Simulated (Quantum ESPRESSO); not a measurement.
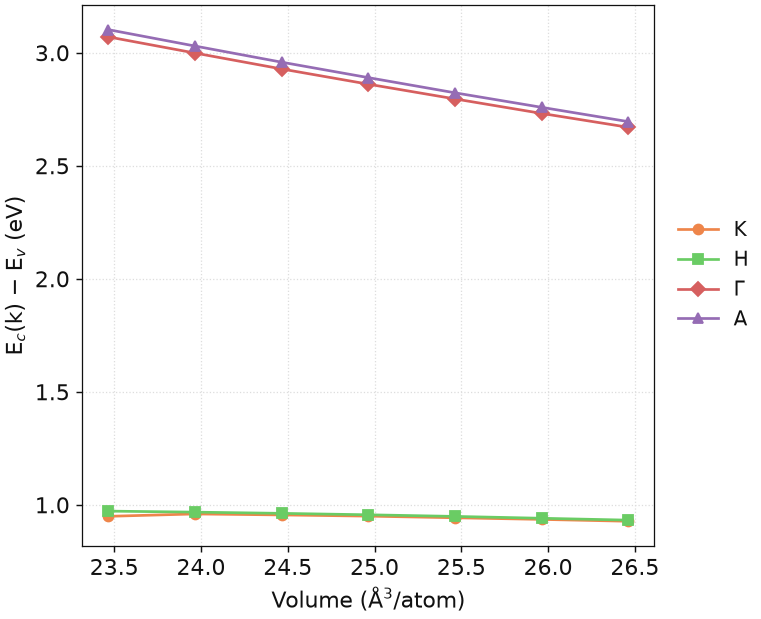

Lowest conduction level at each named k point, counted from the valence-band top at Γ.

System: MoTe₂, space group P6_3/mmc (No. 194), 6 atoms in the cell. The cell is scaled at fixed shape and fractional positions. At 24.96 Å³/atom, a = 3.518 Å, c = 13.974 Å (hexagonal axes). Computed with Quantum ESPRESSO: PBE, SSSP 1.3 efficiency PBE, no spin polarisation, no spin-orbit coupling, 9×9×2 k mesh, 816 eV cutoff, Fermi-Dirac smearing of 0.05 eV.

### How does each level move from 23.47 Å³/atom to 26.46 Å³/atom?

K stays within 0.03 eV, H falls by 0.04 eV, Γ falls by 0.40 eV and A falls by 0.40 eV.

### What are the deformation potentials dE/d ln V?

Straight lines against ln V have slopes of −0.2 eV at K, −0.3 eV at H, −3.3 eV at Γ and −3.4 eV at A.

The values:
| volume | K (eV) | H (eV) | Γ (eV) | A (eV) |
| --- | --- | --- | --- | --- |
| 23.47 Å³/atom | 0.95 | 0.97 | 3.07 | 3.10 |
| 23.97 Å³/atom | 0.96 | 0.97 | 3.00 | 3.03 |
| 24.47 Å³/atom | 0.96 | 0.96 | 2.93 | 2.96 |
| 24.96 Å³/atom | 0.95 | 0.96 | 2.86 | 2.89 |
| 25.46 Å³/atom | 0.94 | 0.95 | 2.80 | 2.82 |
| 25.96 Å³/atom | 0.94 | 0.94 | 2.73 | 2.76 |
| 26.46 Å³/atom | 0.93 | 0.93 | 2.67 | 2.70 |

The smallest gap over all k points computed is 0.68, 0.70, 0.71, 0.73, 0.74, 0.75 and 0.76 eV in turn; it lies up to 0.27 eV under the lowest value plotted. Spin-orbit coupling is left out, which matters for Te and Mo. LDA, GGA and most meta-GGA functionals understate gaps. This functional lacks dispersion, which binds the layers, so the pressure across them comes out too large. A mesh with an odd division misses points of the zone boundary, where a smaller gap can lie.

Timing: 7 timed runs behind this (PBE single point; inputs of 6 atoms) needed 50 to 62 s of wall time each (median 57 s), on 2 MPI ranks of Intel Xeon 6975P-C (Granite Rapids). Launch command of the longest: `OMP_NUM_THREADS=1 mpirun -n 2 pw.x -nk 2 -in pw.in > pw.out`. The hosts were shared with other jobs, which can slow a run. The version of Quantum ESPRESSO was 7.5.
